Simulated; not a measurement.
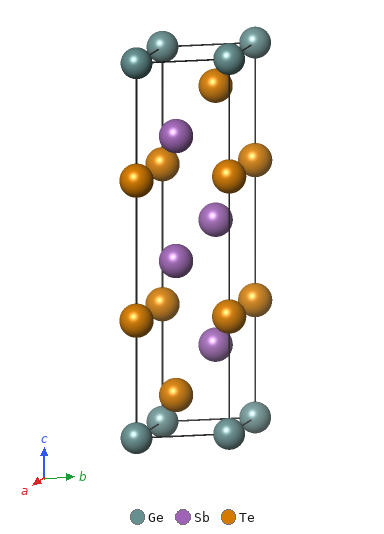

An orthographic spheres-only view of the structure, slightly off an axis. The frame is the simulation cell; atoms at its boundary are shown with their periodic copies.

The program read this input:
```yaml
crystal:
  lattice:
    - [4.2666100355, 0.0, 0.0]
    - [-2.1333050177, 3.6949926788, 0.0]
    - [0.0, 0.0, 17.0067066537]
  atoms:
    - { symbol: Ge, position: [0.0, 0.0, 0.0] }
    - { symbol: Sb, position: [0.3333333333, 0.6666666667, 0.5458633036] }
    - { symbol: Sb, position: [0.6666666667, 0.3333333333, 0.4541366964] }
    - { symbol: Sb, position: [0.6666666667, 0.3333333333, 0.7873570402] }
    - { symbol: Sb, position: [0.3333333333, 0.6666666667, 0.2126429598] }
    - { symbol: Te, position: [0.3333333333, 0.6666666667, 0.9032211307] }
    - { symbol: Te, position: [0.6666666667, 0.3333333333, 0.0967788693] }
    - { symbol: Te, position: [0.0, 0.0, 0.6867444281] }
    - { symbol: Te, position: [0.0, 0.0, 0.3132555719] }
basis:
  ecutwfc: 420
kpoints:
  mp_grid: { grid: [12, 12, 2] }
  band_path:
    path:
      - [[0.0, 0.0, 0.0], [0.5, 0.0, 0.0], [0.33333333, 0.33333333, 0.0], [0.0, 0.0, 0.0], [0.0, 0.0, 0.5], [0.5, 0.0, 0.5], [0.33333333, 0.33333333, 0.5], [0.0, 0.0, 0.5]]
      - [[0.5, 0.0, 0.5], [0.5, 0.0, 0.0]]
      - [[0.33333333, 0.33333333, 0.5], [0.33333333, 0.33333333, 0.0]]
    npoints: 14
hamiltonian:
  xc: pbesol
scf:
  occupations: { method: gaussian, width: 0.1 }
  n_extra_bands: 22
output:
  forces: true
  stress: true
  eigenvalues: true
  populations: true
  dos: { projected: true, de: 0.02, nscf_kmesh: { grid: [18, 18, 3] } }
  bader: true
  write_density: true
  write_potential: true
  elf: true
  volumetric_format: npy
```
Run as:
```sh
dft run input.yaml --threads 2 --pin off --max-ram 5120MiB --backend cpu --events-out ev --progress --plain --runs-dir out
```

Results below were computed with DFT PBEsol, scalar-relativistic, plane waves, PAW; the settings were an energy cutoff of 420 eV, a 12×12×2 k-point grid, Gaussian smearing of 0.1 eV, no spin polarisation.

### How are the electrons shared out in a Bader analysis?

Ge +0.38 e; Sb +0.04 to +0.49 e; Te -0.41 to -0.31 e.

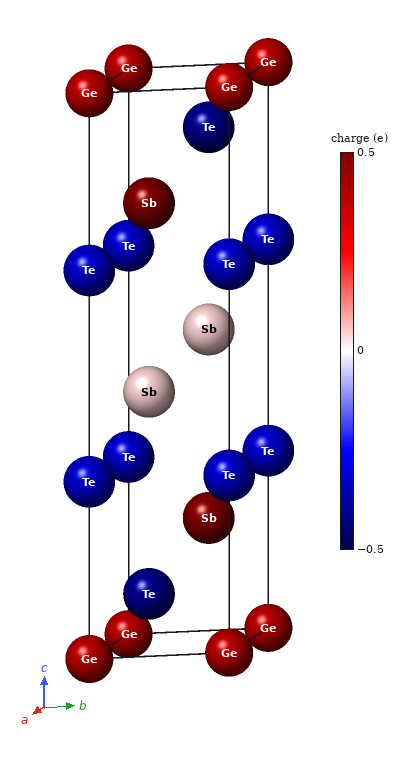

The atoms coloured by those charges.

The structure comes from a structure listed in the Materials Project. Earlier steps of the study, as a rule a relaxation of our own, may have changed the cell and positions, so they can lie some per cent off the listed ones. It went into a calculation with the program.

Time and hardware: the PBEsol single point behind this (9 atoms in its input) needed 3.6 min of wall time on 2 threads of Arm Neoverse V1, with a peak memory of 1.9 GiB. The host was shared with other jobs. The program was a development build.
